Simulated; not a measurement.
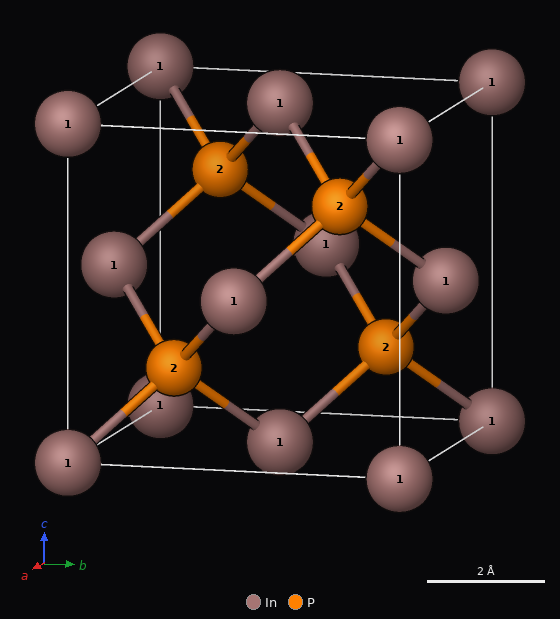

The starting point is crystalline InP (built on the measured structure type) at its r2SCAN-relaxed geometry. The picture is a ball-and-stick view of the conventional cell (4 times the calculation's cell), seen slightly off an axis. Lengths and directions refer to the drawn axes.

Computed with DFT, HSE06, plane waves, PAW. Settings: plane-wave cutoff 420 eV; k-point mesh 6 × 6 × 6; occupations fixed; no spin polarisation.

Now this is done to it. The cell is strained by −5.3 % along c and none across it (volume −5.3 %). The atoms were relaxed with r2SCAN under that strain, and this is a single point on that geometry.

Q: Predict the response.

A: Near-neighbour distances before and after: In–P 2.558 → 2.514 Å. The space group (tolerance 0.01 Å) goes from F-43m (No. 216) to I-4m2 (No. 119). Energy change: +21.2 meV per atom. The pressure goes from −0.2 to 3.9 GPa. The principal stresses (compression positive) are 5.3 GPa along c and 3.2 GPa across it. All forces vanish by symmetry.

The changed structure in the same view:

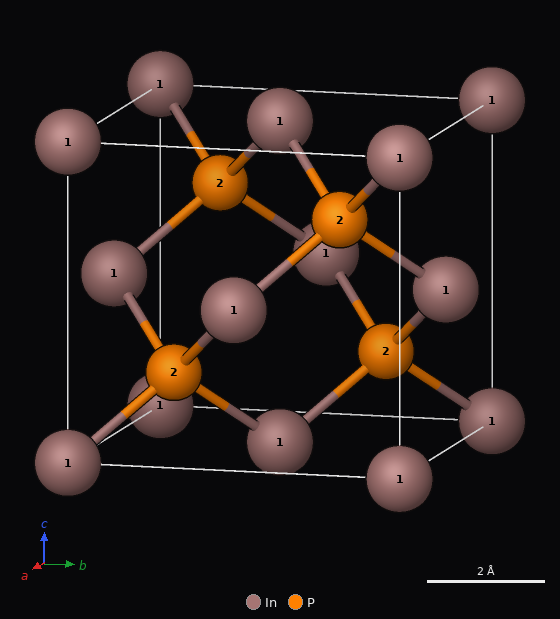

Timing: of two timed runs behind this (HSE06 single point; inputs of 2 atoms), the shorter took 62 s of wall time and the longer 66 s, on 4 threads of Arm Neoverse N1. Launch command: `dft run input.yaml --threads 4 --pin off --max-ram 4608MiB --backend cpu --events-out ev --progress --plain --runs-dir out`. The hosts were shared, so the times are rough. The program was a development build.
